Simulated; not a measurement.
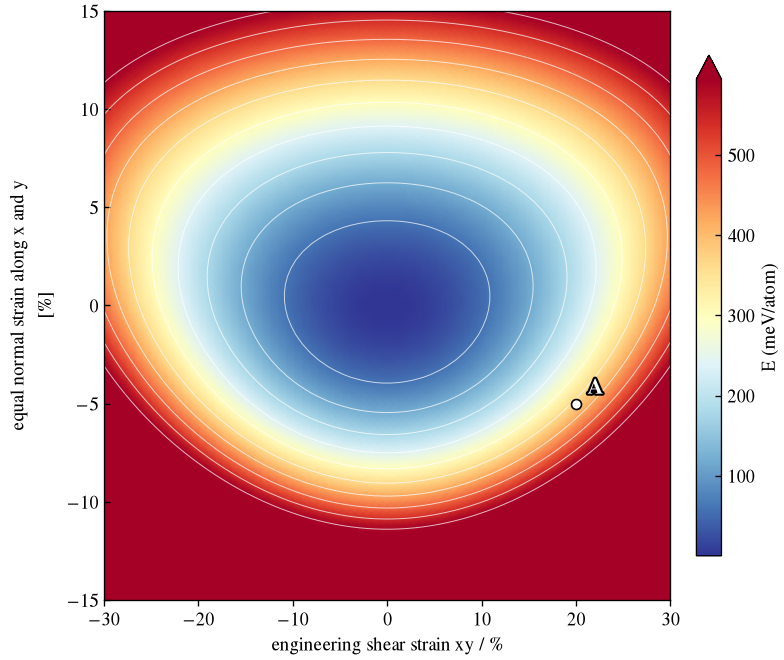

SiO₂ (P3_221, No. 154; 9 atoms in the cell). 
- The energy is mapped over two homogeneous strains (x along [1 0 0], y along [1 2 0], z along [0 0 1] of the conventional cell).
- First axis: engineering shear strain xy. Second axis: equal normal strain along x and y.
- Nothing is relaxed (fractional coordinates fixed).
- The scan uses a 7 × 7 grid; 28 points were computed and 21 follow by symmetry.
- Points are written as (first, second).
- Energies are in meV/atom, from the lowest grid point.
- All numbers below come from DFT LDA+D3(BJ), scalar-relativistic, plane waves, PAW. Settings: cutoff 520 eV, k-mesh 6×6×4 in the order of the run's cell vectors, gaussian smearing 0.05 eV, no spin polarisation.

In the figure: a smooth colour map with a few white contour lines, one colour for all values above the top of the scale, the point A. Between grid points the surface is interpolated.

Is A at rest? If not, where is it pushed?

Answer. A, at (20 %, −5 %), is not a stationary point. The computed force is 28 meV/atom for each 1 % towards smaller values of engineering shear strain xy and 58 meV/atom for each 1 % towards larger values of the second coordinate.

PAW datasets: the set soft_1.

Run time: the run behind this (9 atoms in its input) took 14 min on 2 threads of Arm Neoverse N1. Launch command: `dft run input.yaml --threads 2 --pin off --max-ram 4096MiB --backend cpu --events-out ev --progress --plain --runs-dir out`. The host was shared, so the time is rough. The program was a development build.
